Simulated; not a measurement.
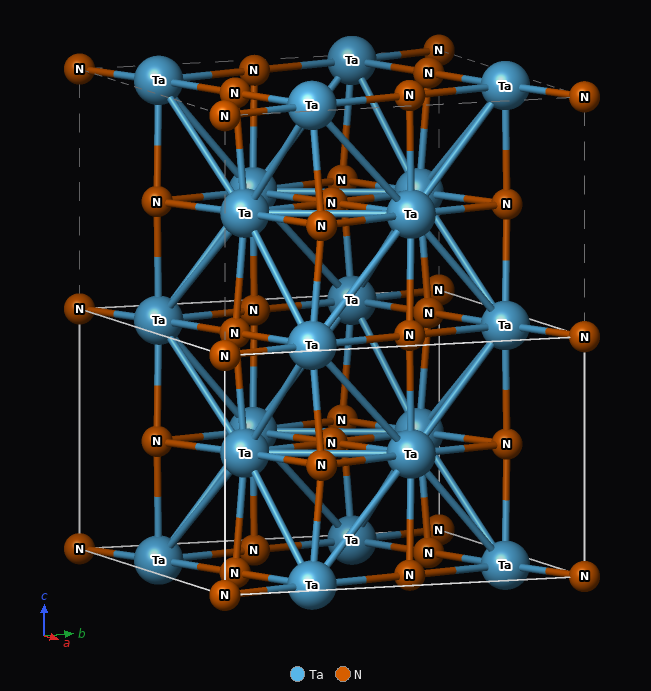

Figure: ball-and-stick view slightly off an axis. The drawing covers 1×1×2 cells, and the solid lines enclose one conventional unit cell. Cell: a = 6.784 Å, b = 6.784 Å, c = 4.230 Å, α = 90.00°, β = 90.00°, γ = 90.00°.

The structure is one of Ta₄N₅. Its lattice is body-centred tetragonal, its space group I4/m (No. 87). In the cell are 8 Ta, 10 N, which makes 2 formula units. The coordination, counted out to bonding distance, is Ta 14 and N 4 to 5 (mean 4.8). Some metal-metal contacts may not be counted.

Starting structure: a structure listed in the Materials Project. Earlier steps of the study, as a rule a relaxation of our own, may have changed the cell and positions, so they can lie some per cent off the listed ones. It was run through an electronic-structure code as a DFT input.

Time and hardware: the LDA phonon run behind this took 11 min of wall time on 4 threads of Intel Xeon at 2.5 GHz (Skylake/Cascade Lake), with a peak memory of 4 GiB. The host was shared, and the program was a development build.
